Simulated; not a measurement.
## Two runs on Ni2Ge

System: Ni2Ge (P3m1, 6 atoms in the cell).
Method of the first run: DFT PBEsol, scalar-relativistic, plane waves, PAW, no spin polarisation.

The structure derives from a Materials Project entry. Text and figures count atoms from 1; the logs count them from 0 in places.

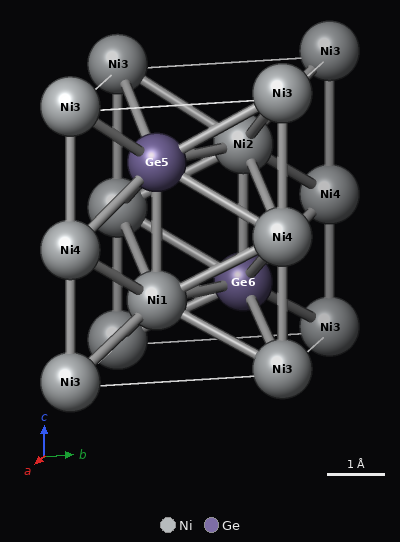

The input geometry (ball-and-stick view of the cell of the calculation, seen slightly off an axis; atoms are numbered from 1 in the order of the input).

**The input, the first run**
```yaml
crystal:
  lattice:
    - [3.9719628427, 0.0, 0.0]
    - [-1.9859814213, 3.4398207247, 0.0]
    - [0.0, 0.0, 5.0140594338]
  atoms:
    - { symbol: Ni, position: [0.6666666667, 0.3333333333, 0.25] }
    - { symbol: Ni, position: [0.3333333333, 0.6666666667, 0.75] }
    - { symbol: Ni, position: [0.0, 0.0, 0.01994392] }
    - { symbol: Ni, position: [0.0, 0.0, 0.5] }
    - { symbol: Ge, position: [0.6666666667, 0.3333333333, 0.75] }
    - { symbol: Ge, position: [0.3333333333, 0.6666666667, 0.25] }
basis:
  ecutwfc: 420
kpoints:
  mp_grid: { grid: [12, 12, 10] }
hamiltonian:
  xc: pbesol
scf:
  occupations: { method: gaussian, width: 0.15 }
output:
  forces: true
  stress: true
  eigenvalues: true
```

Launched with:
```bash
dft run input.yaml --threads 1 --pin off --max-ram 2560MiB --backend cpu --events-out ev --progress --plain --runs-dir out
```

Hardware: 1 thread of Intel Xeon @ 2.90GHz (Ice Lake), 32 GiB of memory available, shared host.

**Output, shortened to warnings, some set-up lines, iterations and results (the first run)**
```
Basis set: ecut = 420 eV, 1385 PW (Γ), exchange–correlation on 54×54×72 points (8 copies of the dense FFT grid, shifted against one another)
Symmetry: 6 space group operations
k-points: 162 of 1440 (time reversal used)
Initial density: superposition of atomic densities (neutral atoms: chi_scale 0, normalization atom), corrected by the library's trained network
[...]
SCF iter   1: F=—  HF=-31728.890419 eV  |F-HF|=—  |Δ(HF+E_count)|=         —  Δρ=2.27e-2  dr2=2.03e-1  ethr=1.77e-3  ⟨swp⟩=5.4  Hψ=30141  notcnv=0  defer=108
SCF iter   2: F=—  HF=-31728.862533 eV  |F-HF|=—  |Δ(HF+E_count)|=   2.79e-2  Δρ=6.33e-3  dr2=1.84e-2  ethr=2.03e-4  ⟨swp⟩=3.0  Hψ=19932  notcnv=0  defer=470
SCF iter   3: F=—  HF=-31728.860238 eV  |F-HF|=—  |Δ(HF+E_count)|=   2.30e-3  Δρ=1.73e-3  dr2=1.65e-3  ethr=1.84e-5  ⟨swp⟩=1.1  Hψ=9251  notcnv=0  defer=470
SCF iter   4: F=—  HF=-31728.859967 eV  |F-HF|=—  |Δ(HF+E_count)|=   2.70e-4  Δρ=2.99e-4  dr2=3.27e-5  ethr=1.65e-6  ⟨swp⟩=2.3  Hψ=13269  notcnv=0  defer=470
SCF iter   5: F=—  HF=-31728.859966 eV  |F-HF|=—  |Δ(HF+E_count)|=   1.10e-6  Δρ=1.85e-4  dr2=1.11e-5  ethr=3.27e-8  ⟨swp⟩=2.0  Hψ=15855  notcnv=0  defer=470
SCF iter   6: F=—  HF=-31728.859965 eV  |F-HF|=—  |Δ(HF+E_count)|=   8.71e-7  Δρ=5.33e-5  dr2=1.56e-6  ethr=1.11e-8  ⟨swp⟩=2.1  Hψ=15029  notcnv=0  defer=470
SCF iter   7: F=—  HF=-31728.859965 eV  |F-HF|=—  |Δ(HF+E_count)|=   1.53e-7  Δρ=2.53e-5  dr2=3.87e-7  ethr=1.56e-9  ⟨swp⟩=2.0  Hψ=14529  notcnv=0  defer=470
SCF iter   8: F=-31728.859965 eV  HF=-31728.859965 eV  |F-HF|=2.20e-8  |Δ(HF+E_count)|=   5.94e-8  Δρ=6.11e-6  dr2=2.46e-8  ethr=1.00e-10  ⟨swp⟩=8.6  Hψ=41067  notcnv=0
SCF 1 converged in 8 iterations: F = -31728.859965 eV  dr2 = 2.46e-8
SCF converged after 8 iterations
Free energy (F): -31728.859965 eV
Harris-Foulkes:  -31728.859965 eV  (|F-HF|=2.20e-8)
Internal energy: -31728.817275 eV  (E = F + TS)
E sigma→0 (E₀):  -31728.838620 eV
Entropy (-TS):   -0.042690 eV (-7.115 meV/atom)
Fermi energy:    18.241913 eV
--- Per-component energies (eV) ---
  E_band       = -1177.342447
  E_kinetic    = 1371.349364
  E_local      = -17760.963341  (includes V_loc(G=0)·N_el)
  E_nonlocal   = 3406.568134
  E_hartree    = 7567.119630
  E_xc         = -492.254704
  E_vxc        = -572.819705  (∫ρ·V_xc dr)
  E_paw        = -10357.442462  (= ΣΔE_a)
  E_vpaw       = -2755.720725  (= ΣTr[D̂ρ^β])
  E_aug_tail   = 0.002168  (compensation charges beyond the density's cutoff)
  E_ewald      = -15465.821093
  E_core_change = 2.625028  (= ΣΔE_core)
  E_smearing   = -0.042690  (= −TS)
  E_closure    = -0.000000  (closes the sum)
  Σ components = -31728.859965   (vs F -31728.859965, Δ=0.00e0)
--- Forces (eV/Å), atoms counted from 1 ---
  atom   1  Ni    -0.00000000     0.00000000     0.13756180
  atom   2  Ni     0.00000000    -0.00000000     0.11354603
  atom   3  Ni    -0.00000000     0.00000000    -0.98493920
  atom   4  Ni     0.00000000    -0.00000000     0.62084216
  atom   5  Ge    -0.00000000     0.00000000     0.05232894
  atom   6  Ge     0.00000000    -0.00000000     0.06066071
  max |Σ_I F_I| component: 4.46e-7 eV/Å
--- Stress (GPa, compression-positive) ---
        0.343125       0.000000       0.000000
        0.000000       0.343125      -0.000000
        0.000000      -0.000000       0.766942
  P = ⅓ Tr σ = 0.4844 GPa (4.844 kbar)
```

The second run used a changed input.

**The two runs side by side**

| quantity | the first run | the second run |
| --- | --- | --- |
| outcome | converged | converged |
| free energy per atom (eV) | −5288.1433 | −5288.1502 |
| energy per atom, smearing taken to zero (eV) | −5288.1398 | −5288.1466 |
| gap on the mesh (eV) | 0.00 | 0.00 |
| pressure (GPa) | 0.48 | 0.11 |
| largest force (eV/Å) | 0.985 | 0.389 |
| SCF iterations | 8 | 8 |
| irreducible k-points | 162 | 162 |
| plane waves at Γ | 1385 | 1385 |
| wall time (shared host) | 48 s | 44 s |

What was changed in the input?

The change (lines with − go, lines with + come):
```diff
-    - { symbol: Ni, position: [0.0, 0.0, 0.01994392] }
+    - { symbol: Ni, position: [0.0, 0.0, -0.007977568] }
```

With the same functional and potentials, the second run lies 6.9 meV per atom lower. The pressure goes from 0.48 to 0.11 GPa. The largest force goes from 0.985 to 0.389 eV/Å. The number of SCF iterations is the same.

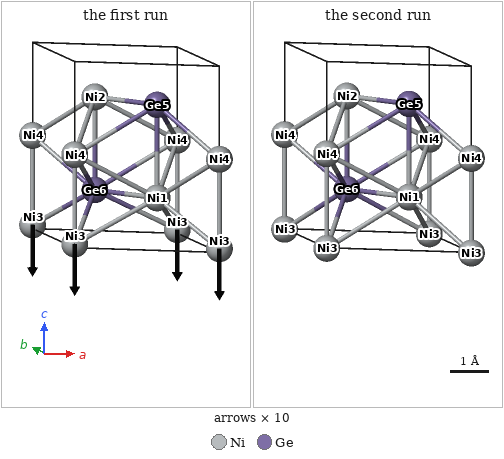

The two input geometries at one scale (ball-and-stick view of the cell of the calculation, seen slightly off an axis). The black arrows on the first give the shifts of the atoms relative to the cell, magnified 10 times. The largest move is that of Ni3, 0.14 Å. Ge stays in place. The lattice vectors keep their values. Among the contacts that change: Ni3–Ni4 2.407 → 2.547 Å, Ni3–Ge5 2.663 → 2.595 Å, Ni2–Ni3 2.663 → 2.595 Å, Ni3–Ge6 2.567 → 2.633 Å.

**Output, shortened to warnings, some set-up lines, iterations and results (the second run)**
```
Basis set: ecut = 420 eV, 1385 PW (Γ), exchange–correlation on 54×54×72 points (8 copies of the dense FFT grid, shifted against one another)
Symmetry: 6 space group operations
k-points: 162 of 1440 (time reversal used)
Initial density: superposition of atomic densities (neutral atoms: chi_scale 0, normalization atom), corrected by the library's trained network
[...]
SCF iter   1: F=—  HF=-31728.931828 eV  |F-HF|=—  |Δ(HF+E_count)|=         —  Δρ=2.28e-2  dr2=2.05e-1  ethr=1.77e-3  ⟨swp⟩=5.4  Hψ=30152  notcnv=0  defer=111
SCF iter   2: F=—  HF=-31728.903666 eV  |F-HF|=—  |Δ(HF+E_count)|=   2.82e-2  Δρ=6.35e-3  dr2=1.84e-2  ethr=2.05e-4  ⟨swp⟩=2.9  Hψ=19826  notcnv=0  defer=475
SCF iter   3: F=—  HF=-31728.901342 eV  |F-HF|=—  |Δ(HF+E_count)|=   2.32e-3  Δρ=1.71e-3  dr2=1.61e-3  ethr=1.84e-5  ⟨swp⟩=1.1  Hψ=9221  notcnv=0  defer=475
SCF iter   4: F=—  HF=-31728.901058 eV  |F-HF|=—  |Δ(HF+E_count)|=   2.84e-4  Δρ=2.79e-4  dr2=3.31e-5  ethr=1.61e-6  ⟨swp⟩=2.1  Hψ=12644  notcnv=0  defer=475
SCF iter   5: F=—  HF=-31728.901072 eV  |F-HF|=—  |Δ(HF+E_count)|=   1.39e-5  Δρ=1.82e-4  dr2=1.05e-5  ethr=3.31e-8  ⟨swp⟩=2.1  Hψ=15408  notcnv=0  defer=475
SCF iter   6: F=—  HF=-31728.901072 eV  |F-HF|=—  |Δ(HF+E_count)|=   6.87e-7  Δρ=4.63e-5  dr2=1.24e-6  ethr=1.05e-8  ⟨swp⟩=2.3  Hψ=15805  notcnv=0  defer=475
SCF iter   7: F=—  HF=-31728.901072 eV  |F-HF|=—  |Δ(HF+E_count)|=   1.37e-7  Δρ=2.39e-5  dr2=3.40e-7  ethr=1.24e-9  ⟨swp⟩=2.1  Hψ=14625  notcnv=0  defer=475
SCF iter   8: F=-31728.901071 eV  HF=-31728.901072 eV  |F-HF|=2.15e-8  |Δ(HF+E_count)|=   5.60e-8  Δρ=6.18e-6  dr2=2.48e-8  ethr=1.00e-10  ⟨swp⟩=8.6  Hψ=40989  notcnv=0
SCF 1 converged in 8 iterations: F = -31728.901071 eV  dr2 = 2.48e-8
SCF converged after 8 iterations
Free energy (F): -31728.901071 eV
Harris-Foulkes:  -31728.901072 eV  (|F-HF|=2.15e-8)
Internal energy: -31728.858346 eV  (E = F + TS)
E sigma→0 (E₀):  -31728.879709 eV
Entropy (-TS):   -0.042725 eV (-7.121 meV/atom)
Fermi energy:    18.241147 eV
--- Per-component energies (eV) ---
  E_band       = -1177.258067
  E_kinetic    = 1371.181406
  E_local      = -17745.982292  (includes V_loc(G=0)·N_el)
  E_nonlocal   = 3406.529357
  E_hartree    = 7559.753069
  E_xc         = -492.200234
  E_vxc        = -572.748626  (∫ρ·V_xc dr)
  E_paw        = -10357.453712  (= ΣΔE_a)
  E_vpaw       = -2755.751306  (= ΣTr[D̂ρ^β])
  E_aug_tail   = 0.002148  (compensation charges beyond the density's cutoff)
  E_ewald      = -15473.313116
  E_core_change = 2.625028  (= ΣΔE_core)
  E_smearing   = -0.042725  (= −TS)
  E_closure    = 0.000000  (closes the sum)
  Σ components = -31728.901071   (vs F -31728.901071, Δ=0.00e0)
--- Forces (eV/Å), atoms counted from 1 ---
  atom   1  Ni    -0.00000000     0.00000000    -0.04870592
  atom   2  Ni     0.00000000    -0.00000000    -0.05257734
  atom   3  Ni     0.00000000    -0.00000000     0.38901676
  atom   4  Ni    -0.00000000     0.00000000    -0.24255767
  atom   5  Ge    -0.00000000     0.00000000    -0.02326808
  atom   6  Ge    -0.00000000    -0.00000000    -0.02190752
  max |Σ_I F_I| component: 2.27e-7 eV/Å
--- Stress (GPa, compression-positive) ---
        0.080709       0.000000       0.000000
        0.000000       0.080709      -0.000000
        0.000000      -0.000000       0.180413
  P = ⅓ Tr σ = 0.1139 GPa (1.139 kbar)
```

For both runs: The run has no spin polarisation, so a magnetic state may lie lower.
